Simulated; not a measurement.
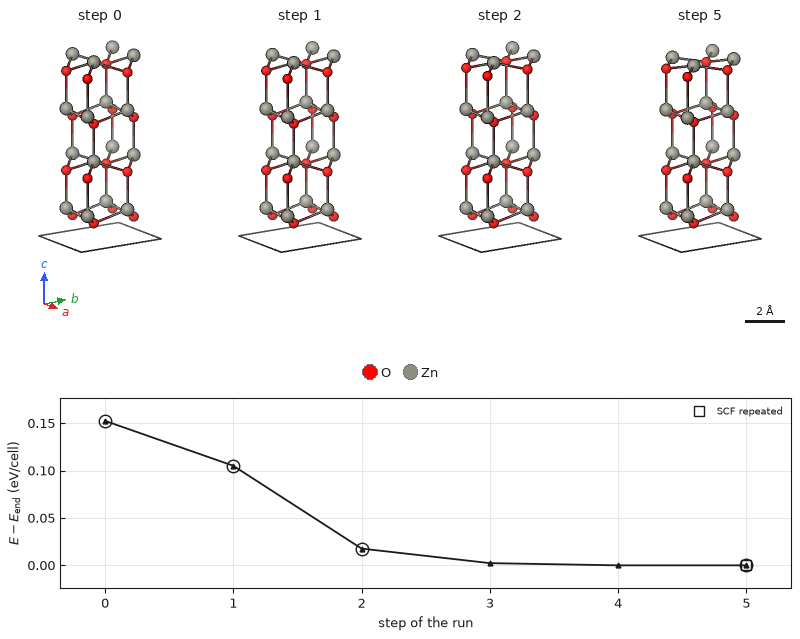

Frames of a constrained relaxation of a slab of composition ZnO (cut from the P6_3mc phase), marked on the history of the run. Style: ball-and-stick. Shown: the 2 × 2 repeat of the cell, outlined in the plane, without the vacuum, slightly off an axis.

Case: clean slab, lower half held. The slab is the (0 0 1) face of ZnO. 4 atoms are held fixed.

Theory: DFT PBEsol, scalar-relativistic, plane waves, PAW. Set-up: plane-wave cutoff 420 eV; k-point mesh 9 × 9 × 1; occupations gaussian; smearing width 0.05 eV; no spin polarisation; dipole correction; atoms relaxed in a fixed cell; force threshold 0.03 eV/Å; at most 70 steps.

> What happens along the run?

After 4 accepted moves (5 points after the start) the energy has fallen by 0.152 eV per cell of the calculation. Largest force component left free by the constraints: 1.1 eV/Å at the start, 0.015 eV/Å at the end. 1 step only repeated the SCF at the same geometry. A Zn atom moves most: 0.18 Å along the normal (−c). Largest moves by element: Zn 0.18 Å, O 0.11 Å. The cell doesn't change. Some distances before and after: O–Zn 1.976 → 2.151 Å, O–Zn 1.976 → 2.074 Å, O–Zn 1.969 → 1.895 Å, O–Zn 1.969 → 1.923 Å. Bond angles that change, for instance: Zn–O–Zn 108.7° → 100.2°, O–Zn–O 110.2° → 117.0°, Zn–O–Zn 110.2° → 117.0°. From step 0 to 1: a Zn atom moves most (0.04 Å), energy −47.4 meV per cell of the calculation. From step 1 to 2: an O atom moves most (0.15 Å), energy −87.4 meV per cell of the calculation. From step 2 to 5: a Zn atom moves most (0.15 Å), energy −17.7 meV per cell of the calculation.

```tsv
step	E − E(0), meV/atom	largest force component, eV/Å	note
0	0.00	1.0665	
1	-5.93	0.8601	
2	-16.85	0.2726	
3	-18.77	0.1018	
4	-19.06	0.0153	
5	-19.06	0.0154	same geometry, SCF repeated
```

Cost: a run of the PBEsol relaxation behind this (8 atoms in its input) took 55 s (wall time) on 2 threads of Arm Neoverse V1, with a peak memory of 0.5 GiB. Launch command: `dft run input.yaml --threads 2 --pin off --max-ram 5120MiB --backend cpu --events-out ev --progress --plain --runs-dir out`. The host was shared, and the program was a development build.
